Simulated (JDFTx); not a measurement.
## KTaO₃: band-structure run

The run: band-structure run of KTaO₃ (Pm-3m, 5 atoms in the cell). Method and program: Kohn-Sham DFT of a periodic cell, PBEsol, PseudoDojo-SR-PBEsol-0.4.1-standard, no spin polarisation (JDFTx 1.7.0 (patched build)).

The structure derives from an entry of the Crystallography Open Database.

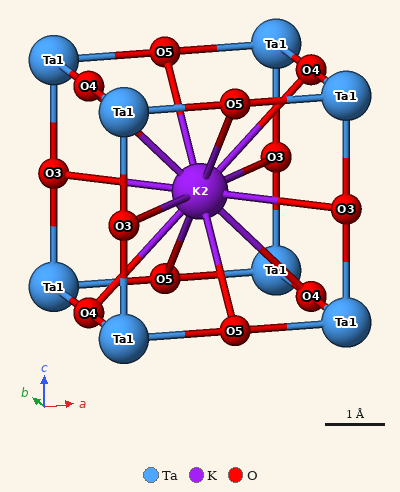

Figure 1. The structure (ball-and-stick view of the cell of the calculation, seen slightly off an axis; atoms are numbered from 1 in the order of the input). An atom can appear more than once, as a periodic image.

### Key numbers

```csv
quantity,value
outcome,converged
space group (tolerance 0.01 Å),Pm-3m (221)
electrons treated,40
gap on the band path,2.15 eV
hardware,"1 thread of AMD EPYC (Zen 3), 32 GiB of memory available, shared host"
wall time,3.4 min
peak memory,0.19 GiB
```

### Remarks

Notes on the run: WARNING: large normalization error in atomic orbital 2s (integral: 0.981092). Spin–orbit coupling is left out, which matters for Ta.

### Input
```
lattice Cubic 7.5367947028
coords-type Lattice
ion Ta     0.0000000000     0.0000000000     0.0000000000 1
ion K      0.5000000000     0.5000000000     0.5000000000 1
ion O      0.0000000000     0.0000000000     0.5000000000 1
ion O      0.0000000000     0.5000000000     0.0000000000 1
ion O      0.5000000000     0.0000000000     0.0000000000 1

ion-species pseudo/Ta.upf
ion-species pseudo/K.upf
ion-species pseudo/O.upf
elec-cutoff 42 336
elec-ex-corr gga-PBEsol
elec-smearing Fermi 0.0018374661
elec-n-bands 27
electronic-minimize nIterations 30 energyDiffThreshold 1e-06
davidson-band-ratio 1.3
forces-output-coords Cartesian
include path.kpoints
symmetries none
fix-electron-density run.$VAR

dump-name bands.$VAR
dump End Ecomponents EigStats BandEigs Kpoints Forces
```

### File path.kpoints
```
kpoint +0.0000000000 +0.0000000000 +0.0000000000 0.020000000000
kpoint +0.0000000000 +0.0833333333 +0.0000000000 0.020000000000
kpoint +0.0000000000 +0.1666666667 +0.0000000000 0.020000000000
kpoint +0.0000000000 +0.2500000000 +0.0000000000 0.020000000000
kpoint +0.0000000000 +0.3333333333 +0.0000000000 0.020000000000
kpoint +0.0000000000 +0.4166666667 +0.0000000000 0.020000000000
kpoint +0.0000000000 +0.5000000000 +0.0000000000 0.020000000000
kpoint +0.0833333333 +0.5000000000 +0.0000000000 0.020000000000
kpoint +0.1666666667 +0.5000000000 +0.0000000000 0.020000000000
kpoint +0.2500000000 +0.5000000000 +0.0000000000 0.020000000000
kpoint +0.3333333333 +0.5000000000 +0.0000000000 0.020000000000
kpoint +0.4166666667 +0.5000000000 +0.0000000000 0.020000000000
kpoint +0.5000000000 +0.5000000000 +0.0000000000 0.020000000000
kpoint +0.4444444444 +0.4444444444 +0.0000000000 0.020000000000
kpoint +0.3888888889 +0.3888888889 +0.0000000000 0.020000000000
kpoint +0.3333333333 +0.3333333333 +0.0000000000 0.020000000000
kpoint +0.2777777778 +0.2777777778 +0.0000000000 0.020000000000
kpoint +0.2222222222 +0.2222222222 +0.0000000000 0.020000000000
kpoint +0.1666666667 +0.1666666667 +0.0000000000 0.020000000000
kpoint +0.1111111111 +0.1111111111 +0.0000000000 0.020000000000
kpoint +0.0555555556 +0.0555555556 +0.0000000000 0.020000000000
kpoint +0.0000000000 +0.0000000000 +0.0000000000 0.020000000000
kpoint +0.0454545455 +0.0454545455 +0.0454545455 0.020000000000
kpoint +0.0909090909 +0.0909090909 +0.0909090909 0.020000000000
kpoint +0.1363636364 +0.1363636364 +0.1363636364 0.020000000000
kpoint +0.1818181818 +0.1818181818 +0.1818181818 0.020000000000
kpoint +0.2272727273 +0.2272727273 +0.2272727273 0.020000000000
kpoint +0.2727272727 +0.2727272727 +0.2727272727 0.020000000000
kpoint +0.3181818182 +0.3181818182 +0.3181818182 0.020000000000
kpoint +0.3636363636 +0.3636363636 +0.3636363636 0.020000000000
kpoint +0.4090909091 +0.4090909091 +0.4090909091 0.020000000000
kpoint +0.4545454545 +0.4545454545 +0.4545454545 0.020000000000
kpoint +0.5000000000 +0.5000000000 +0.5000000000 0.020000000000
kpoint +0.4500000000 +0.5000000000 +0.4500000000 0.020000000000
kpoint +0.4000000000 +0.5000000000 +0.4000000000 0.020000000000
kpoint +0.3500000000 +0.5000000000 +0.3500000000 0.020000000000
kpoint +0.3000000000 +0.5000000000 +0.3000000000 0.020000000000
kpoint +0.2500000000 +0.5000000000 +0.2500000000 0.020000000000
kpoint +0.2000000000 +0.5000000000 +0.2000000000 0.020000000000
kpoint +0.1500000000 +0.5000000000 +0.1500000000 0.020000000000
kpoint +0.1000000000 +0.5000000000 +0.1000000000 0.020000000000
kpoint +0.0500000000 +0.5000000000 +0.0500000000 0.020000000000
kpoint +0.0000000000 +0.5000000000 +0.0000000000 0.020000000000
kpoint +0.5000000000 +0.5000000000 +0.0000000000 0.020000000000
kpoint +0.5000000000 +0.5000000000 +0.0833333333 0.020000000000
kpoint +0.5000000000 +0.5000000000 +0.1666666667 0.020000000000
kpoint +0.5000000000 +0.5000000000 +0.2500000000 0.020000000000
kpoint +0.5000000000 +0.5000000000 +0.3333333333 0.020000000000
kpoint +0.5000000000 +0.5000000000 +0.4166666667 0.020000000000
kpoint +0.5000000000 +0.5000000000 +0.5000000000 0.020000000000
```

Command:
```bash
jdftx -c 1 -i bands.in -o bands.out
```

### Log
```
*************** JDFTx 1.7.0 (patched build) ***************

Input parsed successfully to the following command list (including defaults):
[... the input with its defaults ...]

---------- Initializing the Grid ----------
R =
[      7.53679            0            0  ]
[            0      7.53679            0  ]
[            0            0      7.53679  ]
unit cell volume = 428.115
G =
[   0.833668          0          0  ]
[          0   0.833668          0  ]
[          0          0   0.833668  ]
Minimum fftbox size, Smin = [  64  64  64  ]
Chosen fftbox size, S = [  64  64  64  ]

---------- Initializing tighter grid for wavefunction operations ----------
R =
[      7.53679            0            0  ]
[            0      7.53679            0  ]
[            0            0      7.53679  ]
unit cell volume = 428.115
G =
[   0.833668          0          0  ]
[          0   0.833668          0  ]
[          0          0   0.833668  ]
Minimum fftbox size, Smin = [  44  44  44  ]
Chosen fftbox size, S = [  48  48  48  ]

---------- Exchange Correlation functional ----------
Initalized PBEsol GGA exchange.
Initalized PBEsol GGA correlation.

---------- Setting up pseudopotentials ----------
Width of ionic core gaussian charges (only for fluid interactions / plotting) set to 0

Reading pseudopotential file 'pseudo/Ta.upf':
  'Ta' pseudopotential, 'PBESOL' functional
  Generated using ONCVPSP code by D. R. Hamann
  13 valence electrons, 4 orbitals, 8 projectors, 1001 radial grid points, with lMax = 3
    5S    l: 0   occupation:  2.0   eigenvalue: -2.683866
    5P    l: 1   occupation:  6.0   eigenvalue: -1.448529
    5D    l: 2   occupation:  3.0   eigenvalue: -0.133056
    6S    l: 0   occupation:  2.0   eigenvalue: -0.201047
  Core radius for overlap checks: 2.22 bohrs.

Reading pseudopotential file 'pseudo/K.upf':
  'K' pseudopotential, 'PBESOL' functional
  Generated using ONCVPSP code by D. R. Hamann
  9 valence electrons, 3 orbitals, 6 projectors, 1001 radial grid points, with lMax = 2
    3S    l: 0   occupation:  2.0   eigenvalue: -1.296039
    3P    l: 1   occupation:  6.0   eigenvalue: -0.690783
    4S    l: 0   occupation:  1.0   eigenvalue: -0.084574
  WARNING: large normalization error in atomic orbital 2s (integral: 0.981092).
  Core radius for overlap checks: 1.56 bohrs.

Reading pseudopotential file 'pseudo/O.upf':
  'O' pseudopotential, 'PBESOL' functional
  Generated using ONCVPSP code by D. R. Hamann
  6 valence electrons, 2 orbitals, 5 projectors, 936 radial grid points, with lMax = 2
    2S    l: 0   occupation:  2.0   eigenvalue: -0.874950
    2P    l: 1   occupation:  4.0   eigenvalue: -0.329796
  Core radius for overlap checks: 1.39 bohrs.

Initialized 3 species with 5 total atoms.

Folded 50 k-points by 1x1x1 to 50 k-points.

---------- Setting up k-points, bands, fillings ----------
No reducable k-points.
Computing the number of bands and number of electrons
Calculating initial fillings.
nElectrons:  40.000000   nBands: 27   nStates: 50

----- Setting up reduced wavefunction bases (one per k-point) -----
average nbasis = 5562.940 , ideal nbasis = 5565.805

---------- Setting up ewald sum ----------
Optimum gaussian width for ewald sums = 2.299332 bohr.
Real space sum over 729 unit cells with max indices [  4  4  4  ]
Reciprocal space sum over 2197 terms with max indices [  6  6  6  ]

---------- Allocating electronic variables ----------
Reading n from file 'run.n' ... done
Initializing wave functions:  linear combination of atomic orbitals

----------- Band structure minimization -------------
Minimization will be done independently for each quantum number.

---- Minimization of quantum number:     0  [ +0.0000000 +0.0000000 +0.0000000 ]  0.040000000 ----
BandDavidson: Iter:   0  Eband: -0.015639391385990
BandDavidson: Iter:   1  Eband: -0.029967876401124  dEband: -1.432849e-02
BandDavidson: Iter:   2  Eband: -0.033809916526424  dEband: -3.842040e-03
BandDavidson: Iter:   3  Eband: -0.035071511584481  dEband: -1.261595e-03
[... 971 lines of inner loops ...]
BandDavidson: Iter:  15  Eband: -0.022738912046506  dEband: -1.894368e-06
BandDavidson: Iter:  16  Eband: -0.022739851474760  dEband: -9.394283e-07
BandDavidson: Converged (dEband<1.000000e-06)
	FillingsUpdate:  mu: +0.357147461  nElectrons: 40.000000

Dumping 'bands.eigStats' ...
	eMin: -2.162944 at state 21 ( [ +0.000000 +0.000000 +0.000000 ] spin 0 )
	HOMO: +0.317128 at state 32 ( [ +0.500000 +0.500000 +0.500000 ] spin 0 )
	mu  : +0.357147
	LUMO: +0.396036 at state 21 ( [ +0.000000 +0.000000 +0.000000 ] spin 0 )
	eMax: +0.749908 at state 43 ( [ +0.500000 +0.500000 +0.000000 ] spin 0 )
	HOMO-LUMO gap: +0.078908
	Optical gap  : +0.102368 at state 21 ( [ +0.000000 +0.000000 +0.000000 ] spin 0 )
Done!
```
